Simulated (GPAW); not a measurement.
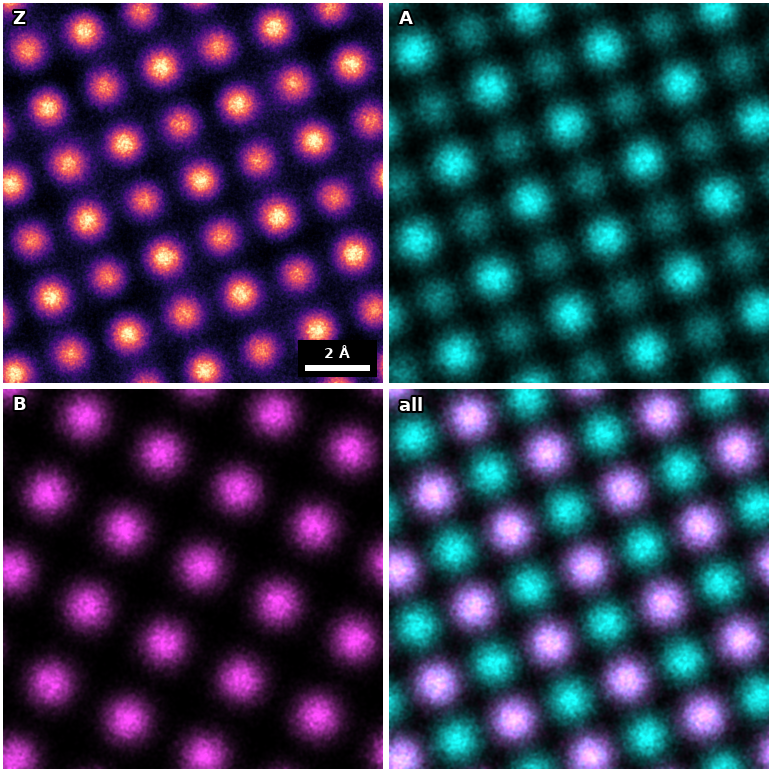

NbGa$_{3}$ (I4/mmm, No. 139) along [001]. Panel Z: Simulated incoherent Z contrast: every atom adds Z^1.7 spread by a probe of 0.86 Å full width; channelling and multiple scattering are left out. Shot noise and the speckle of an amorphous layer were added. The other panels are simulated element maps (the number of atoms of one element along the beam, blurred by 1.1 Å, with counting noise; each on its own scale, no channelling); the last overlays them. Model: an entry of the Crystallography Open Database, as set up for an electronic-structure calculation.

```cif
data_structure
_symmetry_space_group_name_H-M 'I4/mmm'
_symmetry_Int_Tables_number 139
_cell_length_a 3.7930
_cell_length_b 3.7930
_cell_length_c 8.7049
_cell_angle_alpha 90.000
_cell_angle_beta 90.000
_cell_angle_gamma 90.000
_cell_volume 125.24
loop_
_atom_site_label
_atom_site_type_symbol
_atom_site_symmetry_multiplicity
_atom_site_Wyckoff_symbol
_atom_site_fract_x
_atom_site_fract_y
_atom_site_fract_z
_atom_site_occupancy
Nb1 Nb 2 a 0.00000 0.00000 0.00000 1
Ga1 Ga 4 d 0.50000 0.00000 0.25000 1
Ga2 Ga 2 b 0.50000 0.50000 0.00000 1
```

### Which element does each lettered map show?

A: Ga, B: Nb. The projected cell (2.68 × 2.68 Å, 90°) holds 2 columns: 1 of Nb + Ga and 1 of Ga. Columns shared by several elements: Nb + Ga.

Run time: the PBE single point behind this (4 atoms in its input) took 2.4 min of wall time on one thread of Arm Neoverse V1. The host was shared with other jobs.
